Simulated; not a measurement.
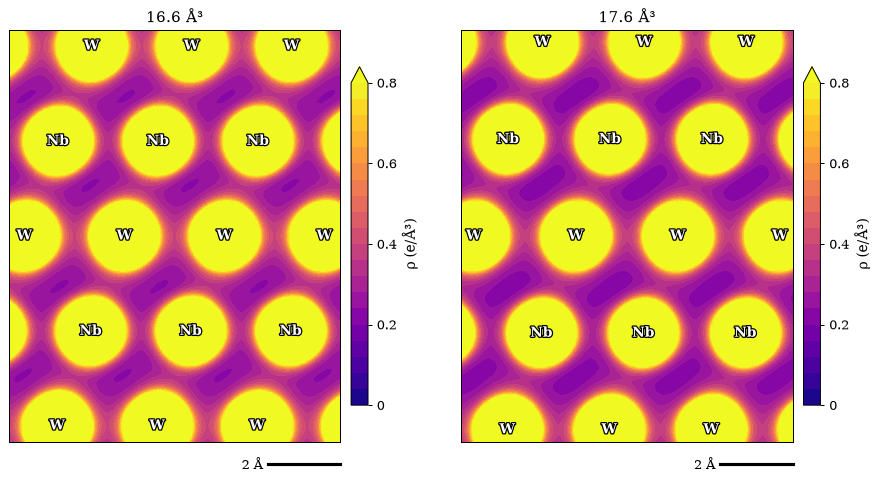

NbW. The valence pseudo-density of cells scaled evenly to different volumes (given per atom above each panel), on the (011̄) plane of each (indices in the axes of the cell below), at one length scale and on one colour scale.

A structure from a database of computed crystals, not necessarily the ambient phase.

All numbers below come from an electronic-structure code, Kohn-Sham DFT of a periodic cell, PBEsol, built-in PAW.

Core electrons are frozen (PAW), and the valence fields are smoothed inside the atomic spheres.

The largest cell:

```xyz
2
Lattice="1.6387 -2.3035 0.0000 1.6387 2.3035 0.0000 0.0000 0.0000 4.6590" Properties=species:S:1:pos:R:3 pbc="T T T"
W     1.6387    0.0000    2.3295
Nb    0.0000    0.0000    0.0000
```

| volume (Å³/atom) | Nb–Nb contact in the plane (Å) | ρ at its midpoint (e/Å³) | pressure (GPa) | 
| --- | --- | --- | --- |
| 16.57 | 2.772 | 0.333 | −2.1 | 
| 16.91 | 2.790 | ? | ? | 
| 17.59 | 2.827 | 0.308 | −14.8 | 

### Estimate the missing row, and compare with the calculation.

Over the known rows ln ρ falls by 1.42 per Å of Nb–Nb distance (the line through the two), which gives 0.325 e/Å³ at 2.790 Å; the calculation gives 0.324 e/Å³. For the pressure, a straight line in volume between the neighbouring rows gives −6.3 GPa; the calculation gives −6.8, lower because pressure rises ever faster on compression.

Time and hardware: 3 timed runs behind this (PBEsol single point; inputs of 2 atoms) needed 3.7 to 4.8 s of wall time each, on one thread of Intel Xeon at 2.3 GHz. Launch command: `dft run input.yaml --threads 1 --pin off --max-ram 3584MiB --backend cpu --events-out ev --progress --plain --runs-dir out`. The hosts were shared, and the program was a development build.
